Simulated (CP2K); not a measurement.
**Energy of As along an even scaling of the cell**

System: As (1 atom in the cell).
Method: Kohn-Sham DFT of a periodic cell, PBEsol, GTH-PBE with UZH-TZVP basis, no spin polarisation (CP2K 2026.2).

The 6 runs differ only in the geometry, by an even scaling of the cell at fixed fractional positions. The structure derives from a Materials Project entry.

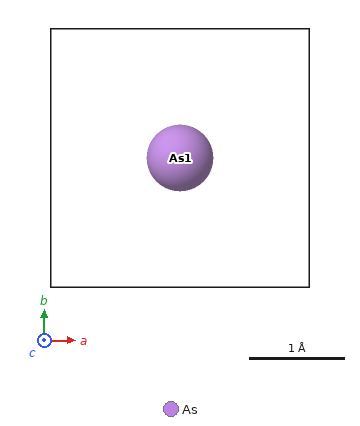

Figure 1. The structure of run 4 (ball-and-stick view of the cell of the calculation, along the c axis; atoms are numbered from 1 in the order of the input). An atom can appear more than once, as a periodic image.

### Input of run 4
```
&GLOBAL
  PROJECT as_eos
  RUN_TYPE ENERGY_FORCE
  PRINT_LEVEL LOW
&END GLOBAL
&FORCE_EVAL
  METHOD QS
  STRESS_TENSOR ANALYTICAL
  &DFT
    BASIS_SET_FILE_NAME BASIS_MOLOPT_UZH
    POTENTIAL_FILE_NAME POTENTIAL_UZH
    WFN_RESTART_FILE_NAME previous-RESTART.kp
    &MGRID
      CUTOFF 450
      REL_CUTOFF 60
      NGRIDS 4
    &END MGRID
    &QS
      METHOD GPW
      EPS_DEFAULT 1.0E-10
    &END QS
    &KPOINTS
      SCHEME MONKHORST-PACK 10 10 10
      GAMMA_CENTERED T
      SYMMETRY T
      SYMMETRY_BACKEND SPGLIB
    &END KPOINTS
    &SCF
      SCF_GUESS RESTART
      EPS_SCF 1.0E-6
      MAX_SCF 100
      ADDED_MOS 8
      CHOLESKY OFF
      EPS_EIGVAL 1.0E-7
      &DIAGONALIZATION ON
        ALGORITHM STANDARD
      &END DIAGONALIZATION
      &MIXING ON
        METHOD BROYDEN_MIXING
        ALPHA 0.4
        BETA 1.5
        NBUFFER 8
      &END MIXING
      &SMEAR ON
        METHOD FERMI_DIRAC
        ELECTRONIC_TEMPERATURE 580.23
      &END SMEAR
    &END SCF
    &XC
      &XC_FUNCTIONAL
        &GGA_X_PBE_SOL
        &END GGA_X_PBE_SOL
        &GGA_C_PBE_SOL
        &END GGA_C_PBE_SOL
      &END XC_FUNCTIONAL
    &END XC
    &PRINT
      &KPOINTS ON
      &END KPOINTS
      &MULLIKEN ON
      &END MULLIKEN
      &MO ON
        ENERGIES T
        OCCUPATION_NUMBERS T
        &EACH
          QS_SCF 0
        &END EACH
        ADD_LAST NUMERIC
      &END MO
    &END PRINT
  &END DFT
  &SUBSYS
    &CELL
      ABC 2.7215874433 2.7215874433 2.7215874433
      ALPHA_BETA_GAMMA 90.0000000000 90.0000000000 90.0000000000
      PERIODIC XYZ
    &END CELL
    &COORD
      SCALED
      As  0.5000000000 0.5000000000 0.5000000000
    &END COORD
    &KIND As
      BASIS_SET TZVP-MOLOPT-PBE-GTH-q5
      POTENTIAL GTH-PBE-q5
    &END KIND
    &PRINT
      &ATOMIC_COORDINATES ON
      &END ATOMIC_COORDINATES
      &CELL ON
      &END CELL
      &SYMMETRY ON
      &END SYMMETRY
    &END PRINT
  &END SUBSYS
  &PRINT
    &FORCES ON
    &END FORCES
    &STRESS_TENSOR ON
    &END STRESS_TENSOR
  &END PRINT
&END FORCE_EVAL
```

Command:
```bash
OMP_NUM_THREADS=1 cp2k.psmp -i as_eos.inp -o as_eos.out
```

Lattice vectors (Å) and fractional positions of run 4:
```
   2.721587    0.000000    0.000000
   0.000000    2.721587    0.000000
   0.000000    0.000000    2.721587
As  0.500000  0.500000  0.500000
```

Run 5 differs from it as follows:
```diff
-      ABC 2.7215874433 2.7215874433 2.7215874433
+      ABC 2.7392605843 2.7392605843 2.7392605843
```

### Results, with one run withheld

```csv
run,volume per atom (Å³),"free energy per atom, from the lowest run given (meV)",pressure (GPa)
1,18.578,30.11,7.47
2,18.973,14.71,5.06
3,19.368,4.94,2.91
4,20.159,0.00,−0.78
5,20.554,?,?
6,20.949,11.54,−3.80
```

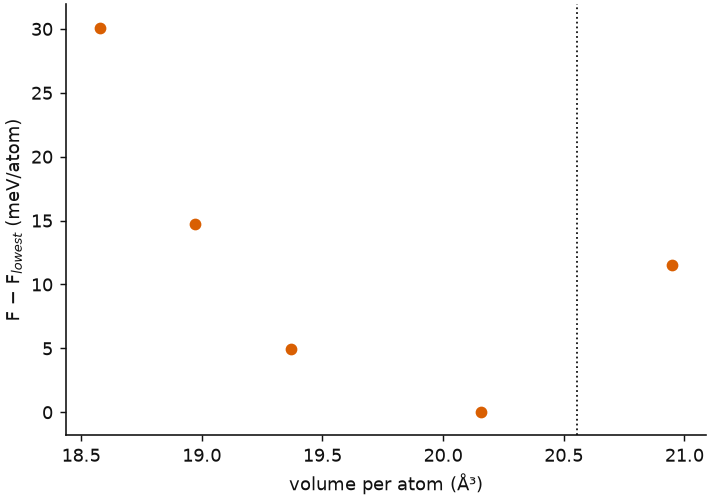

Figure 2. Free energy per atom of the runs given; the dotted line marks run 5.

What should run 5 give?

A cubic polynomial in V^(−2/3) (the Birch–Murnaghan form), fitted to the 5 runs given, misses them by at most 0.01 meV per atom. With x = V^(−2/3) − 0.13768 Å⁻², it reads F = 1.8549 + 2488.7 x + 6.7327e+05 x² + 5.6182e+05 x³ (meV per atom). At run 5 it gives 3.92 meV per atom, and the run itself gives 3.91. The slope of the fit gives a pressure −dF/dV of −2.37 GPa there, and the run prints −2.36 GPa. The fit has its minimum at 19.976 Å³ per atom, where V d²F/dV² gives 88.1 GPa: the bulk modulus at this level, since symmetry fixes the shape and the positions.

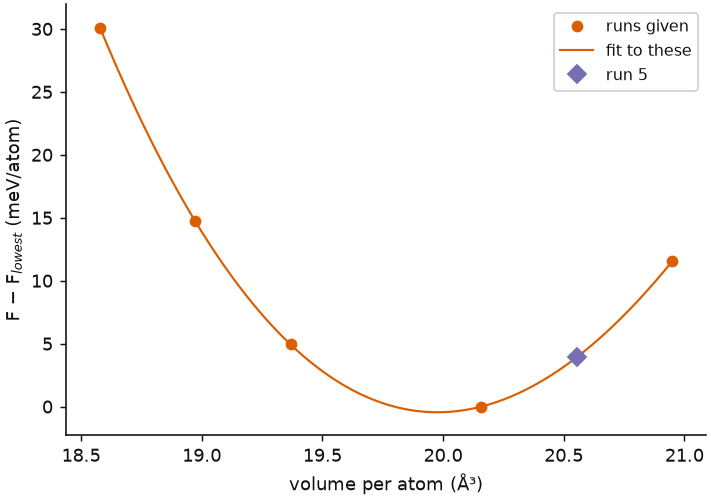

Figure 3. The fit and the withheld run.

### Some lines of the output (run 5)
```
[...]
 CELL| Volume [angstrom^3]:                                            20.554175
 CELL_REF| Volume [angstrom^3]:                                        20.554175
                        Smear method:                                FERMI_DIRAC
  Step     Update method      Time    Convergence         Total energy    Change
  Fermi energy:                                                 0.22406672281926
  Total energy:                                                -6.29624829094932
  Total energy (extrapolated to T->0):                         -6.29620374915203
 MO| E(Fermi):            0.224067 a.u.          6.097166 eV
 MO| Band gap:            0.106370 a.u.          2.894475 eV
 MO| Band gap:            0.228224 a.u.          6.210297 eV
 MO| Band gap:            0.308142 a.u.          8.384965 eV
 MO| Band gap:            0.307022 a.u.          8.354493 eV
```

Timing: 6 timed runs behind this (PBEsol single point) took 6.1 to 8.1 s of wall time each (median 7 s), on one thread of Arm Neoverse V2. The hosts were shared with other jobs, which can slow a run.
